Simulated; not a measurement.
TlI

```
Tl I
1.0
     3.98993    0.00000    0.00000
     0.00000    0.00000   -3.98993
     0.00000    3.98993    0.00000
Tl I
1 1
Direct
  0.03081 0.00000 0.01541
  0.45038 0.50000 0.47519
```

Space group Pm; not relaxed (largest force 0.4 eV/Å).

Theory: DFT LDA+D3(BJ), scalar-relativistic, plane waves, PAW.

What will maps of the valence pseudo-density and electron localisation function show?

Answer. Tl–I (3.19 Å): the density is about 0.2 e/Å³ at the midpoint; the ELF is about 0.25 at the midpoint.

Does the calculation make it a metal, or give it a gap?

Answer. It is gapped, with a Kohn–Sham gap of 0.76 eV at the computed k-points, an upper bound to the gap of this method.

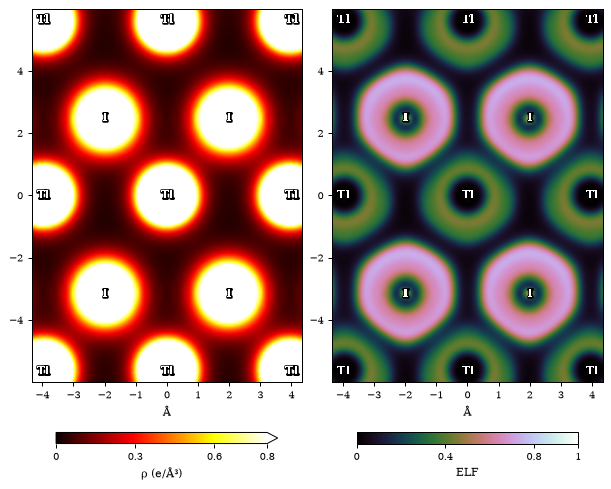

Computed valence pseudo-density and electron localisation function on the (101̄) plane of the conventional cell, in this order. 

Core electrons are frozen (PAW), and the valence fields are smoothed inside the atomic spheres.

Run time: the LDA+D3(BJ) single point behind this (2 atoms in its input) needed 49 s of wall time on one thread of Arm Neoverse N1, with a peak memory of 0.46 GiB. The host was shared, and the program was a development build.
